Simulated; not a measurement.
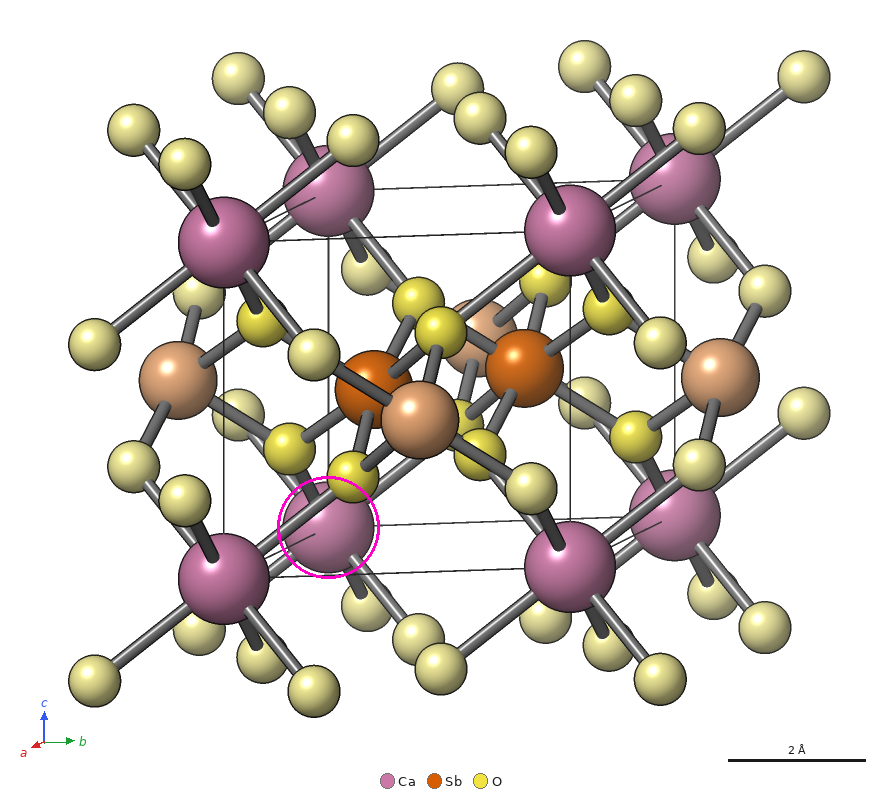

Ball-and-stick drawing of the structure, looking slightly off an axis. Thin lines show the conventional unit cell, with boundary atoms drawn in all their periodic places. Every bond is drawn to its end, so some atoms lie outside the box, in fainter colours.

Unit-cell dimensions: a = 5.22 Å, b = 5.22 Å, c = 5.01 Å, α = 90.00°, β = 90.00°, γ = 120.00°.

Bond cut-offs: Ca–O up to 3.06 Å, O–Sb up to 2.46 Å (cut-off distances).

### What is the chemical formula?

CaSb2O6. The cell holds 1 Ca, 2 Sb, 6 O, counting shared atoms by their share.

### Look at the ringed atom: what is it and what does it bond to?

It is the only calcium atom in the cell, bonded to six O in an octahedral arrangement at about 2.4 Å.

### Which of the 230 space groups is it?

P-31m (No. 162), with Ca on 1a, Sb on 2d and O on 6k.

### To which atoms is each O bonded?

Two Sb and one Ca (about 2.0 Å to Sb, 2.4 Å to Ca).

### Describe the connectivity.

With all bonds counted the structure is a three-dimensional framework. Leaving out the bonds to Ca, what remains is SbO3 layers parallel to (001).

The model is a measured structure from the Crystallography Open Database, scaled to 99.0 % of the listed volume; its atoms and cell weren't optimised. It was run through an electronic-structure code as a DFT input.

At this level of theory the cell isn't at rest (compressed, at 8 GPa and force components up to 1.2 eV/Å), so its distances can differ from those at equilibrium, the more so the softer the solid.

The run behind this (9 atoms in its input) took 1.7 min on one thread (processor not recorded). The program was a development build.
